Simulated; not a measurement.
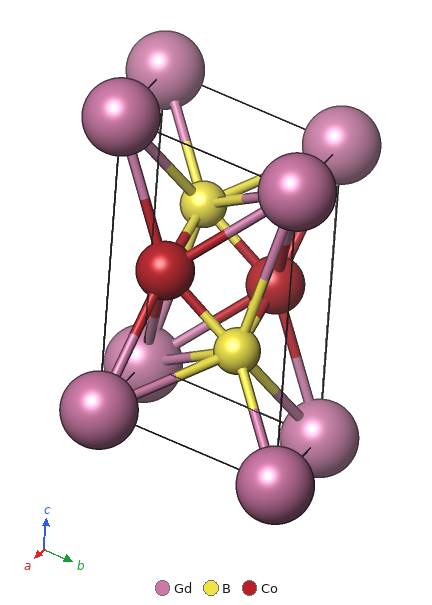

A ball-and-stick rendering, viewed slightly off an axis. The box is the cell (the run's own, in a reduced setting); atoms on or close to its faces, edges and corners are drawn wherever they repeat.

Electronic-structure method: unnamed code, DFT, PAW plane waves, r2SCAN. Parameters: a basis cut at 500 eV, k-points about 0.36 Å⁻¹ apart, Fermi-Dirac smearing of 0.022 eV, collinear spins. The state is ferromagnetic.

> How charged are the atoms, by the Bader scheme?

Gd +1.62 e; Co -0.20 e; B -0.61 e.

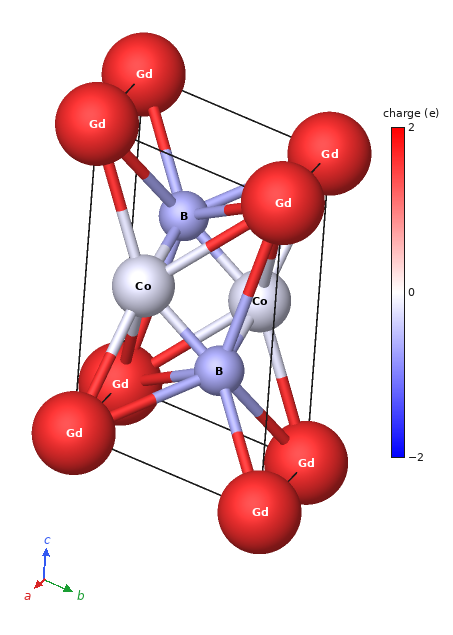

The atoms coloured by those charges.

The model was built from a structure as deposited in the Crystallography Open Database, scaled to 96.6 % of the listed volume. It is drawn as it came out of a relaxation with the program, DFT, PAW plane waves, r2SCAN.

The run behind this (5 atoms in its input) took 15 min (wall time) on 2 threads of Intel Xeon Platinum 8488C (Sapphire Rapids), with a peak memory of 1.2 GiB. The host was shared, and the program was a development build.
